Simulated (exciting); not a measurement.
Consider Ir.

```
Ir
1.0
    -2.54239    0.00000    0.00000
    -1.23323    2.25855    0.00000
    -0.12527    1.26997   -2.43609
Ir
1
Cartesian
  0.0000 0.0000 0.0000
```

Space group P-1.

These are results of Kohn-Sham DFT of a periodic cell, LDA-GL, spin-orbit coupling, all-electron LAPW+lo, shipped species files (exciting), not measurements.

**Predict the electron density and electron localisation function between the atoms.**

Ir–Ir (2.61 Å): ρ at the midpoint is about 0.54 e/Å³; the ELF is about 0.35 at the midpoint.
Ir–Ir (2.75 Å): ρ is about 0.42 e/Å³ halfway; the ELF is about 0.35 at the midpoint; no localised pair shows between them.

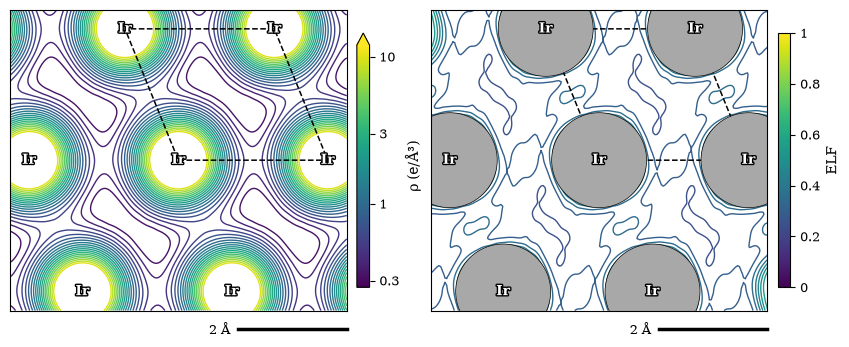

Computed electron density and electron localisation function on the (110) plane of the conventional cell, in this order. Grey discs cover the atomic cores in the ELF map. 

The calculation treats all electrons.

Time and hardware: the exciting run behind this needed 9.7 min of wall time on one thread of AMD EPYC 7R13 (Zen 3). The host was shared with other jobs, which can slow a run.
